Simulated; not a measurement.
This input was run:

```
crystal:
  lattice:
    - [7.3394829579, 0.0, 0.0]
    - [-3.6697414789, 6.3561786921, 0.0]
    - [0.0, 0.0, 23.104088404]
  atoms:
    - { symbol: S, position: [0.1666666667, 0.3333333333, 0.3462590629] }
    - { symbol: S, position: [0.1666666667, 0.8333333333, 0.3462590629] }
    - { symbol: S, position: [0.6666666667, 0.3333333333, 0.3462590629] }
    - { symbol: S, position: [0.6666666667, 0.8333333333, 0.3462590629] }
    - { symbol: Sn, position: [-0.0003689625, -0.0002857705, 0.4103882435] }
    - { symbol: Sn, position: [-6.49776e-05, 0.5002360327, 0.4106852819] }
    - { symbol: Sn, position: [0.4998876392, -0.0002854534, 0.4100903365] }
    - { symbol: Sn, position: [0.5004947912, 0.5003080714, 0.4103613776] }
    - { symbol: S, position: [0.3333626304, 0.1663971995, 0.4746170089] }
    - { symbol: S, position: [0.3339106957, 0.6666132312, 0.474322865] }
    - { symbol: S, position: [0.8330704173, 0.1667865347, 0.4742879099] }
    - { symbol: S, position: [0.8333984625, 0.6668572888, 0.4746116499] }
basis:
  ecutwfc: 420
kpoints:
  mp_grid: { grid: [3, 3, 1] }
hamiltonian:
  xc: pbe
  dispersion: d3bj
scf:
  occupations: { method: gaussian, width: 0.05 }
output:
  forces: true
  eigenvalues: true
  write_density: true
  volumetric_format: npy
efield:
  axis: 3
  dipole_correction: true
  ramp_width: 0.04
```

Launched with:
```bash
dft run input.yaml --threads 2 --pin off --max-ram 5120MiB --backend cpu --events-out ev --progress --plain --runs-dir out
```

What does the potential across the slab give for the band edges against vacuum?

From the vacuum level at the right face the ionisation potential is 6.78 eV and the electron affinity 5.20 eV; the left face gives the same. The slab's gap, their difference before rounding, is 1.58 eV. The two vacuum levels agree, so the slab has no net dipole along its normal. The outermost atoms are 3.0 Å apart, which leaves 20.1 Å of vacuum in a cell 23.1 Å high.

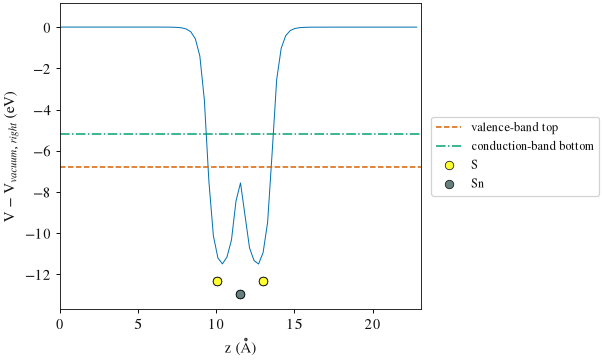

Plane-averaged electrostatic potential energy of an electron across the slab; circles at the bottom mark the heights of the atoms.

Timing: the PBE+D3(BJ) single point behind this (12 atoms in its input) took 12 s of wall time on 2 threads of Intel Xeon 6975P-C (Granite Rapids), with a peak memory of 1.3 GiB. The host was shared, and the program was a development build.
